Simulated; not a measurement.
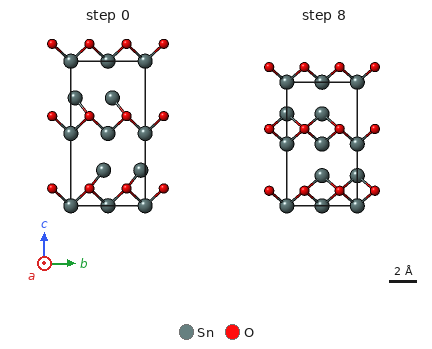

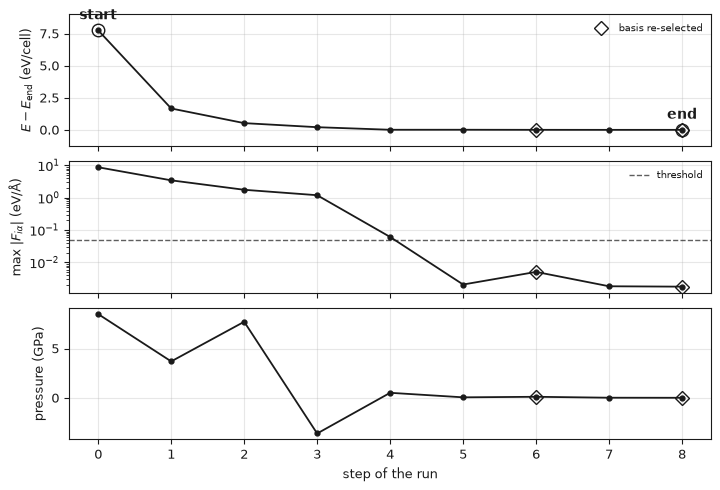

First and last geometry of a relaxation of solid SnO (set up in Cmc2_1) (coarse preliminary run), with the history of the run. A ball-and-stick model of the conventional cell (2 times the calculation's cell), seen along the a axis. Lengths and directions refer to the drawn axes.

Level of theory: DFT PBE+D3(BJ), scalar-relativistic, plane waves, PAW.

Input file:
```yaml
crystal:
  lattice:
    - [2.5, -2.86, 0.0]
    - [2.5, 2.86, 0.0]
    - [0.0, 0.0, 11.12]
  atoms:
    - { symbol: Sn, position: [0.0, 0.0, 0.0] }
    - { symbol: Sn, position: [0.0, 0.0, 0.5] }
    - { symbol: Sn, position: [0.559, 0.441, 0.254] }
    - { symbol: Sn, position: [0.441, 0.559, 0.754] }
    - { symbol: O, position: [0.93, 0.43, 0.38] }
    - { symbol: O, position: [0.07, 0.57, 0.88] }
    - { symbol: O, position: [0.57, 0.07, 0.38] }
    - { symbol: O, position: [0.43, 0.93, 0.88] }
basis:
  ecutwfc: 420
kpoints:
  mp_grid: { grid: [6, 6, 2] }
hamiltonian:
  xc: pbe
  dispersion: d3bj
scf:
  occupations: { method: gaussian, width: 0.1 }
output:
  forces: true
  stress: true
  eigenvalues: true
relax:
  adjacent_minimum: "off"
  f_tol: 0.05
  max_steps: 80
  cell: { stress_tol: 0.5 }
```

Command:
```bash
dft run input.yaml --threads 2 --pin off --max-ram 5120MiB --backend cpu --events-out ev --progress --plain --runs-dir out
```

**What do the curves and the structures tell?**

It converged. The largest moves relative to the cell, 0.38 Å, are those of O5, O6, O7 and O8. O8 goes along +a. By element the largest moves are O 0.38 Å, Sn 0.32 Å. Cell: a 5.000 → 5.418 Å (+8.4 %), b 5.720 → 5.419 Å (−5.3 %), c 11.120 → 9.509 Å (−14.5 %). Volume −12.2 %. Some distances before and after: O5–O7 1.800 → 2.709 Å, Sn3–O5 2.765 → 2.240 Å, Sn1–O6 2.527 → 2.241 Å, Sn3–O5 (another image) 1.992 → 2.241 Å. New near contacts form: Sn3–O5 (2.77 → 2.24 Å), Sn3–O7 (2.77 → 2.24 Å), Sn4–O6 (2.77 → 2.24 Å), Sn4–O8 (2.77 → 2.24 Å). Bond angles that change, for instance: Sn1–O6–Sn4 127.7° → 105.6°, Sn1–O6–Sn1 108.3° → 117.5°, O5–Sn2–O5 108.3° → 117.5°. The space group (tolerance 0.01 Å) goes from Cmc2_1 (No. 36) to P4/nmm (No. 129). Over 6 accepted moves (8 points after the start) the energy falls by 7.749 eV per cell of the calculation. The largest force component goes from 8.7 to 0.0018 eV/Å. The pressure goes from 8.48 to 0.01 GPa. At 2 points the geometry stayed and the basis and grid were re-selected for the new cell (energy shift of 6.0 meV per cell of the calculation at most each time).
